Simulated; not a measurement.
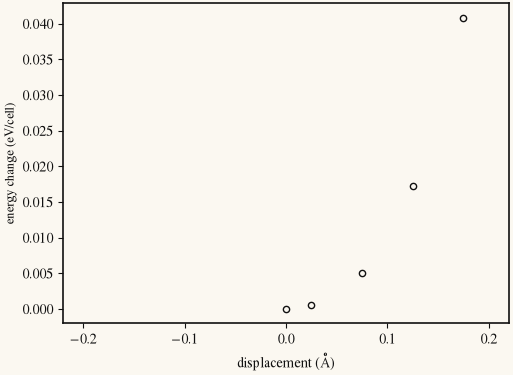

The plot gives the computed energy change against displacement for YN, space group Fm-3m (No. 225).

Starting cell:
```
CELL_PARAMETERS angstrom
0.00000 2.43850 2.43850
2.43850 0.00000 2.43850
2.43850 2.43850 0.00000
ATOMIC_POSITIONS crystal
Y 0.00000 0.00000 0.00000
N 0.50000 0.50000 0.50000
```

Method: all atoms of one element of a crystal moved along a line, all else fixed, by plane-wave density functional theory with PAW datasets, free energies less that of the undisturbed cell; scalar-relativistic. Level: PBE, no spin polarisation.

| setting | value |
| --- | --- |
| wave cutoff | 420 eV |
| k mesh | 12×12×12 |
| occupations | Gaussian |
| smearing width | 0.03 eV |
| k shift | (0, 0, 0) (mesh steps) |
| start | as given |
| moved element | N |
| direction | (0, 1, 0) (Cartesian unit vector) |

The points at displacement −0.15, −0.05, 0.1 and 0.2 follow from computed ones by symmetry.

The points at displacement −0.200 Å, −0.150 Å, −0.100 Å, −0.050 Å, 0.050 Å, 0.100 Å, 0.150 Å and 0.200 Å are left out of the plot. What values does the calculation give there?

| displacement (Å) | energy change (eV/cell) |
| --- | --- |
| −0.200 | 0.0581 |
| −0.150 | 0.0273 |
| −0.100 | 0.0099 |
| −0.050 | 0.0020 |
| 0.050 | 0.0020 |
| 0.100 | 0.0099 |
| 0.150 | 0.0273 |
| 0.200 | 0.0581 |

Limits of the calculation: reference crystal is not relaxed.

Time and hardware: 9 of the runs behind this (PBE single point; inputs of 2 atoms) took 2.5 to 7.3 s of wall time each (median 5.3 s), on one thread of Arm Neoverse V1. Launch command: `dft run input.yaml --threads 1 --pin off --max-ram 2560MiB --backend cpu --events-out ev --progress --plain --runs-dir out`. The hosts were shared with other jobs. The program was a development build.
